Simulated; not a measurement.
# ZrCu (Pm-3m): convergence with k mesh

Aim: find how far k mesh must go before the results for ZrCu settle, at PBE. This setting moves, with any that are tied to it; all else stays.

Everything below comes from runs of the program. Logs are shortened: lines on timing, memory, paths and dates and some standing lists are left out, and cuts for length are marked.

### 1 The crystal as given

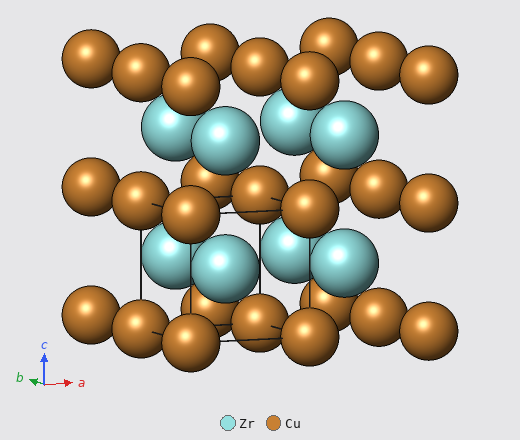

The structure, seen slightly off an axis (zirconium light teal, copper orange).

The cell comes from a database or a generator and needn't be the stable form of this composition.

### 2 With k mesh 2 × 2 × 2

The input, input.yaml:

```yaml
crystal:
  lattice:
    - [3.25266425, 0.0, 0.0]
    - [0.0, 3.25266425, 0.0]
    - [0.0, 0.0, 3.25266425]
  atoms:
    - { symbol: Zr, position: [0.5, 0.5, 0.5] }
    - { symbol: Cu, position: [0.0, 0.0, 0.0] }
kpoints:
  mp_grid: { grid: [2, 2, 2] }
scf:
  occupations: { method: fermi_dirac, width: 0.05 }
hamiltonian:
  xc: pbe
  pseudopotentials: { kind: all_electron, lapw: { basis_error: 0.001 } }
output:
  forces: true
  stress: true
  eigenvalues: true
```

Potentials or basis: all-electron LAPW, scalar-relativistic.

Command:

```console
$ dft run input.yaml --threads 1 --pin off --max-ram 3072MiB --backend cpu --events-out ev --progress --plain --runs-dir out
```

It took 3 s on 1 thread of Arm Neoverse V1, shared host; peak memory 0.24 GiB.

Results:

```yaml
Free_energy: -142961.7371 eV
Pressure: -0.8 GPa
Band_gap_on_the_k_mesh: none (metal or under the smearing width)
```

### 3 With k mesh 3 × 3 × 3

Changes to input.yaml since step 2:

```diff
@@ -9,3 +9,3 @@
 kpoints:
-  mp_grid: { grid: [2, 2, 2] }
+  mp_grid: { grid: [3, 3, 3] }
 scf:
```

Potentials or basis: all-electron LAPW, scalar-relativistic.

Command:

```console
$ dft run input.yaml --threads 1 --pin off --max-ram 3072MiB --backend cpu --events-out ev --progress --plain --runs-dir out
```

Wall time 2.7 s (1 thread of Arm Neoverse V1, shared host); peak memory 0.23 GiB.

What came out:

```yaml
Free_energy: -142961.8475 eV
Pressure: -0.5 GPa
Band_gap_on_the_k_mesh: none (metal or under the smearing width)
```

### 4 With k mesh 4 × 4 × 4

Changes to input.yaml since step 3:

```diff
@@ -9,3 +9,3 @@
 kpoints:
-  mp_grid: { grid: [3, 3, 3] }
+  mp_grid: { grid: [4, 4, 4] }
 scf:
```

Command:

```console
$ dft run input.yaml --threads 1 --pin off --max-ram 3072MiB --backend cpu --events-out ev --progress --plain --runs-dir out
```

It took 4.3 s on 1 thread of Arm Neoverse V1, shared host; peak memory 0.25 GiB.

What came out:

| Quantity | Value |
| --- | --- |
| Free energy | -142961.6837 eV |
| Pressure | 1.2 GPa |
| Band gap on the k mesh | none (metal or under the smearing width) |

### 5 With k mesh 5 × 5 × 5

Changes to input.yaml since step 4:

```diff
@@ -9,3 +9,3 @@
 kpoints:
-  mp_grid: { grid: [4, 4, 4] }
+  mp_grid: { grid: [5, 5, 5] }
 scf:
```

Command:

```console
$ dft run input.yaml --threads 1 --pin off --max-ram 3072MiB --backend cpu --events-out ev --progress --plain --runs-dir out
```

Run time: 4.4 s. Hardware: 1 thread of Arm Neoverse V1, shared host; peak memory 0.25 GiB.

Results:

* Free energy: -142961.6517 eV
* Pressure: 2.1 GPa
* Band gap on the k mesh: none (metal or under the smearing width)

### 6 With k mesh 6 × 6 × 6

Changes to input.yaml since step 5:

```diff
@@ -9,3 +9,3 @@
 kpoints:
-  mp_grid: { grid: [5, 5, 5] }
+  mp_grid: { grid: [6, 6, 6] }
 scf:
```

Potentials or basis: all-electron LAPW, scalar-relativistic.

Command:

```console
$ dft run input.yaml --threads 1 --pin off --max-ram 3072MiB --backend cpu --events-out ev --progress --plain --runs-dir out
```

Wall time 6.9 s (1 thread of Arm Neoverse V1, shared host); peak memory 0.27 GiB.

What came out:

| Quantity | Value |
| --- | --- |
| Free energy | -142961.6508 eV |
| Pressure | 2.2 GPa |
| Band gap on the k mesh | none (metal or under the smearing width) |

### 7 With k mesh 8 × 8 × 8

Changes to input.yaml since step 6:

```diff
@@ -9,3 +9,3 @@
 kpoints:
-  mp_grid: { grid: [6, 6, 6] }
+  mp_grid: { grid: [8, 8, 8] }
 scf:
```

Command:

```console
$ dft run input.yaml --threads 1 --pin off --max-ram 3072MiB --backend cpu --events-out ev --progress --plain --runs-dir out
```

It took 11 s on 1 thread of Arm Neoverse V1, shared host; peak memory 0.31 GiB.

Results:

| Property | Result |
| --- | --- |
| Free energy | -142961.6460 eV |
| Pressure | 2.1 GPa |
| Band gap on the k mesh | none (metal or under the smearing width) |

### 8 With k mesh 10 × 10 × 10

Changes to input.yaml since step 7:

```diff
@@ -9,3 +9,3 @@
 kpoints:
-  mp_grid: { grid: [8, 8, 8] }
+  mp_grid: { grid: [10, 10, 10] }
 scf:
```

Command:

```console
$ dft run input.yaml --threads 1 --pin off --max-ram 3072MiB --backend cpu --events-out ev --progress --plain --runs-dir out
```

Run time: 16 s. Hardware: 1 thread of Arm Neoverse V1, shared host; peak memory 0.36 GiB.

It converged, with:

* Free energy: -142961.6546 eV
* Pressure: 2.1 GPa
* Band gap on the k mesh: none (metal or under the smearing width)

### 9 With k mesh 12 × 12 × 12

Changes to input.yaml since step 8:

```diff
@@ -9,3 +9,3 @@
 kpoints:
-  mp_grid: { grid: [10, 10, 10] }
+  mp_grid: { grid: [12, 12, 12] }
 scf:
```

Potentials or basis: all-electron LAPW, scalar-relativistic.

Command:

```console
$ dft run input.yaml --threads 1 --pin off --max-ram 3072MiB --backend cpu --events-out ev --progress --plain --runs-dir out
```

The program printed:

```text
Warning: RAYON_NUM_THREADS=1 ignored (pool sized by the plan → 1); use --threads N
LAPW: plane waves up to 7.714 Å⁻¹, error target 1.0e-3 eV per atom; small_component_spin mean_spin; Cu in spheres of 1.428 Å, 19 of its electrons in bands, Dirac shells []; Zr in spheres of 1.389 Å, 28 of its electrons in bands, Dirac shells [] (how accurate: hamiltonian.pseudopotentials.lapw.basis_error, Limitations)
Engine: dft, aarch64-unknown-linux-gnu
Pseudopotentials: kind: all_electron
Pseudopotential: Zr, LAPW, valence charge 28, lapw/all_electron/scalar/gaussian/Zr, Koelling and Harmon's equation, gaussian nucleus
Pseudopotential: Cu, LAPW, valence charge 19, lapw/all_electron/scalar/gaussian/Cu, Koelling and Harmon's equation, gaussian nucleus
Functional definition: PBE
  parameter kappa = 0.804
  parameter beta = 0.06672455060314922
  exchange = pbe_x(kappa = kappa, mu = beta*pi^2/3)
  correlation = pbe_c(beta = beta)
Crystal: 2 atoms, lattice volume = 34.413 Å³
Basis set: ecut = 226.71609128568875 eV, 251 PW (Γ), exchange–correlation at level 2
Bands: 29, of which v1, the nominal top of the filled ones, is band 24 counted from 1 (23 counted from 0)
Symmetry: 48 space group operations
Space group: Pm-3m (ITA 221), of the structure as read, at distance tolerance 3.3e-5 Å
k-points: 84 of 1728
Non-local potential: Zr, projectors of the file, none
Non-local potential: Cu, projectors of the file, none
Initial density: superposition of atomic densities (chi_scale 0.1, normalization cell, long waves kept (reshape's long-wave potential 0.00 eV rms))
Initial wavefunctions: plane waves of lowest kinetic energy (no species holds an atomic orbital)
Functional: x = pbe(κ = 0.804, μ = 0.2195149727645171), c = pbe(β = 0.06672455060314922)
iter 1 solved again at ethr=7.12e-3 eV; its pass at ethr=1.00e-1 eV (dr2=3.34e0 eV) is discarded
SCF iter   1: F=—  HF=-142964.478799 eV  |F-HF|=—  |Δ(HF+E_count)|=         —  Δρ=7.71e-2  dr2=3.35e0  ethr=7.12e-3  ⟨swp⟩=2.0  Hψ=15149  notcnv=0
preconditioner: auto → Kerker (q_TF=auto, 2.874 Å⁻¹)  [metal: Δε(μ)=0.022 eV  Ē_g=12.848 eV  σ=0.050 eV  W_gap=0.11  n_scr=18 (ndim 8)  ℏωp=29.0 eV  f_vac=0.000  D(μ)=3.71/eV (n_scr^D=56)]
SCF iter   2: F=—  HF=-142982.635677 eV  |F-HF|=—  |Δ(HF+E_count)|=    1.82e1  Δρ=8.30e-2  dr2=4.53e0  ethr=7.12e-3  ⟨swp⟩=3.0  Hψ=7693  notcnv=0
SCF iter   3: F=—  HF=-142967.430250 eV  |F-HF|=—  |Δ(HF+E_count)|=    1.52e1  Δρ=5.62e-2  dr2=2.11e0  ethr=7.12e-3  ⟨swp⟩=2.0  Hψ=6972  notcnv=0
iter 4 solved again at ethr=1.84e-4 eV; its pass at ethr=4.49e-3 eV (dr2=8.63e-2 eV) is discarded
SCF iter   4: F=—  HF=-142961.677397 eV  |F-HF|=—  |Δ(HF+E_count)|=    5.75e0  Δρ=1.14e-2  dr2=8.62e-2  ethr=1.84e-4  ⟨swp⟩=2.0  Hψ=12153  notcnv=0
SCF iter   5: F=—  HF=-142961.742833 eV  |F-HF|=—  |Δ(HF+E_count)|=         —  Δρ=1.00e-2  dr2=7.18e-2  ethr=1.83e-4  ⟨swp⟩=2.0  Hψ=7308  notcnv=0
the basis was enlarged: its passes take 52.5 KiB over the memory plan, 1 of 1 planned eigensolver slots
SCF iter   6: F=—  HF=-142961.653461 eV  |F-HF|=—  |Δ(HF+E_count)|=   8.94e-2  Δρ=2.69e-3  dr2=4.37e-3  ethr=1.53e-4  ⟨swp⟩=2.0  Hψ=6660  notcnv=0
SCF iter   7: F=—  HF=-142961.655006 eV  |F-HF|=—  |Δ(HF+E_count)|=   1.54e-3  Δρ=2.09e-3  dr2=2.90e-3  ethr=9.29e-6  ⟨swp⟩=2.0  Hψ=7220  notcnv=0
SCF iter   8: F=—  HF=-142961.652349 eV  |F-HF|=—  |Δ(HF+E_count)|=   2.66e-3  Δρ=1.06e-3  dr2=7.65e-4  ethr=6.17e-6  ⟨swp⟩=2.0  Hψ=7219  notcnv=0
SCF iter   9: F=—  HF=-142961.651689 eV  |F-HF|=—  |Δ(HF+E_count)|=   6.61e-4  Δρ=1.81e-4  dr2=2.16e-5  ethr=1.63e-6  ⟨swp⟩=2.0  Hψ=7219  notcnv=0
SCF iter  10: F=—  HF=-142961.651673 eV  |F-HF|=—  |Δ(HF+E_count)|=   1.57e-5  Δρ=3.94e-5  dr2=7.24e-7  ethr=4.60e-8  ⟨swp⟩=2.0  Hψ=7218  notcnv=0
SCF iter  11: F=—  HF=-142961.651673 eV  |F-HF|=—  |Δ(HF+E_count)|=   3.98e-8  Δρ=1.84e-5  dr2=1.61e-7  ethr=1.54e-9  ⟨swp⟩=2.0  Hψ=7218  notcnv=0
SCF iter  12: F=-142961.651673 eV  HF=-142961.651673 eV  |F-HF|=2.21e-8  |Δ(HF+E_count)|=   6.66e-9  Δρ=4.41e-6  dr2=9.05e-9  ethr=3.43e-10  ⟨swp⟩=2.0  Hψ=7218  notcnv=0
SCF 1 converged in 12 iterations: F = -142961.651673 eV  dr2 = 9.05e-9
SCF converged after 12 iterations
Free energy (F): -142961.651673 eV
Harris-Foulkes:  -142961.651673 eV  (|F-HF|=2.21e-8)
Internal energy: -142961.625948 eV  (E = F + TS)
E sigma→0 (E₀):  -142961.638811 eV
Entropy (-TS):   -0.025725 eV (-12.862 meV/atom)
Fermi energy:    16.428489 eV
--- Per-component energies (eV) ---
  E_band       = -3735.603985
  E_kinetic    = 146959.407708
  E_xc         = -4951.196775
  E_electrostatic = -284969.836881  (all electrons and nuclei)
  E_smearing   = -0.025725  (= −TS)
  E_closure    = 0.000000  (closes the sum)
  E_atoms      = -142950.343997  (free atoms, spherical and without spin; not in F)
  Σ components = -142961.651673   (vs F -142961.651673, Δ=0.00e0)
  Basis errors (estimates in eV, not in F): energy 2.3e-4 per atom: plane waves 2.0e-4 (1.0e-4 summed), levels above the bands 4.9e-63, relativity 3.0e-8, radial functions 3.0e-5, core shells 8.2e-7; eigenvalues (radial functions only) 1.3e-6; not estimated: angular momenta, meshes, grids; target (lapw.basis_error) 1.0e-3; muffin-tin radii Cu 1.428 Å, Zr 1.389 Å
--- Forces (eV/Å), atoms counted from 1 ---
  atom   1  Zr     0.00000000     0.00000000     0.00000000
  atom   2  Cu    -0.00000000    -0.00000000    -0.00000000
  max |Σ_I F_I| component: 2.79e-31 eV/Å
--- Stress (GPa, compression-positive) ---
        2.072515      -0.000000       0.000000
       -0.000000       2.072515       0.000000
        0.000000       0.000000       2.072515
  P = ⅓ Tr σ = 2.0725 GPa (20.725 kbar)
--- Band table (eV; the first three rows and the last of 84) ---
  k-point 0: bands = ["-295.2283", "-295.2283", "-295.2283", "-152.3864", "-152.3864", "-152.3864", "-152.3813", "-152.3813", "-96.5039", "-53.8638", "-53.8638", "-53.8638", "-32.3782", "-10.1996", "-10.1996", "-10.1996", "9.1982", "12.3072", "12.3072", "13.4215", "13.4215", "13.4215", "16.3470", "16.3470", "20.4202", "20.4202", "20.4202", "23.3265", "23.3265"]
  k-point 1: bands = ["-295.2283", "-295.2283", "-295.2283", "-152.3864", "-152.3864", "-152.3864", "-152.3813", "-152.3813", "-96.5038", "-53.8640", "-53.8638", "-53.8638", "-32.3754", "-10.2332", "-10.1969", "-10.1969", "9.3276", "12.3457", "12.3597", "13.4171", "13.4171", "13.4304", "16.3191", "16.3759", "20.0306", "20.0306", "20.4117", "22.8862", "23.8167"]
  k-point 2: bands = ["-295.2283", "-295.2283", "-295.2283", "-152.3864", "-152.3864", "-152.3864", "-152.3813", "-152.3813", "-96.5038", "-53.8645", "-53.8638", "-53.8638", "-32.3679", "-10.3242", "-10.1895", "-10.1895", "9.7032", "12.4552", "12.4988", "13.4058", "13.4058", "13.4549", "16.2381", "16.4015", "19.2800", "19.2800", "20.3883", "22.0118", "24.8713"]
  k-point 83: bands = ["-295.2283", "-295.2283", "-295.2283", "-152.3864", "-152.3864", "-152.3864", "-152.3813", "-152.3813", "-96.5036", "-53.8659", "-53.8659", "-53.8659", "-32.2591", "-10.5518", "-10.5518", "-10.5518", "13.1064", "13.1064", "13.1064", "13.8595", "13.8595", "14.0162", "14.0162", "14.0162", "19.0344", "21.7875", "21.7875", "23.5512", "23.5512"]
```

It took 23 s on 1 thread of Arm Neoverse V1, shared host; peak memory 0.42 GiB.

Results:

| Quantity | Value |
| --- | --- |
| Free energy | -142961.6517 eV |
| Pressure | 2.1 GPa |
| Band gap on the k mesh | none (metal or under the smearing width) |

### 10 The series at a glance

```csv
k mesh,"energy less the tightest run, at zero smearing (meV/atom)",pressure (GPa),SCF cycles,CPU time (s),peak memory (GiB)
2 × 2 × 2,-34.35,-0.78,13,3,0.24
3 × 3 × 3,-103.22,-0.47,12,2.7,0.23
4 × 4 × 4,-18.65,1.22,12,4.3,0.25
5 × 5 × 5,2.87,2.12,12,4.4,0.25
6 × 6 × 6,1.01,2.18,12,6.9,0.27
8 × 8 × 8,3.22,2.13,12,11,0.31
10 × 10 × 10,-2.29,2.05,12,16,0.36
12 × 12 × 12,0.00,2.07,12,23,0.42
```

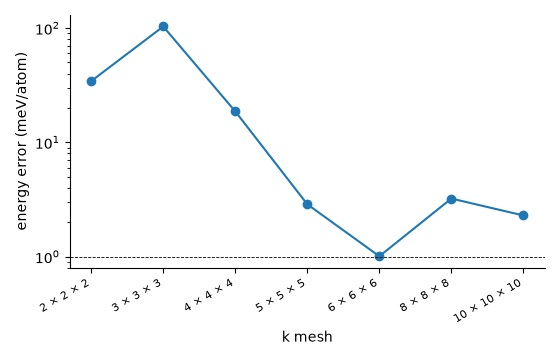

Size of the energy error against the tightest run, which is left out; errors under 0.01 meV/atom are drawn at 0.01, and the dashed line marks 1 meV/atom.

Against the tightest run, the pressure stays within 0.1 GPa from 8 × 8 × 8 on. Not settled before the last step: the energy (to 1 meV/atom). Meshes of other sizes hit other points, so gaps and Fermi surfaces needn't settle smoothly. The tightest run that finished is the yardstick and may itself not be fully converged.
